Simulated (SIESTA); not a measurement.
System: SiO₂ (space group I-42d).

Computed with SIESTA 5.4.2: DFT in numerical atomic orbitals with pseudopotentials, no spin polarisation; energies at scaled volumes of the given cell, shape and fractions fixed, counted from the fit's minimum, third-order Birch-Murnaghan fit. All runs: no spin polarisation.

k mesh 6×6×6; occupations Fermi–Dirac; smearing width 0.05 eV; potentials PseudoDojo 0.4 standard, converted to PSML, two zetas on semicore shells.

Predict the energy against volume, with one curve for each functional. The cases: PBEsol; LDA.

The fitted equilibrium volumes, smallest first, are LDA 14.946, PBEsol 15.377 Å³/atom. The fitted bulk moduli, smallest first, are PBEsol 147.1, LDA 155.6 GPa.

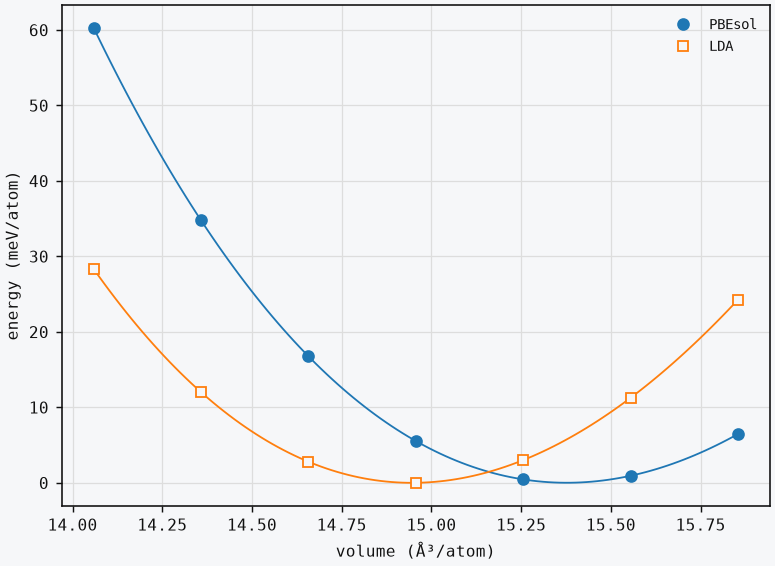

Caveats: mulliken charges of long orbitals; the atomic fractions, and in a volume scan the shape, are frozen while scaling, which makes layered, chain and framework solids too stiff.

Cost: 16 timed runs behind this (inputs of 6 atoms) took 56 s to 7.6 min of wall time each (median 65 s), on one thread of Arm Neoverse V1. Of these: LDA single point (7 runs), 56 to 66 s each; PBEsol equation of state, 7.6 min. Each time covers all that its run computed. The hosts were shared, so the times are rough.
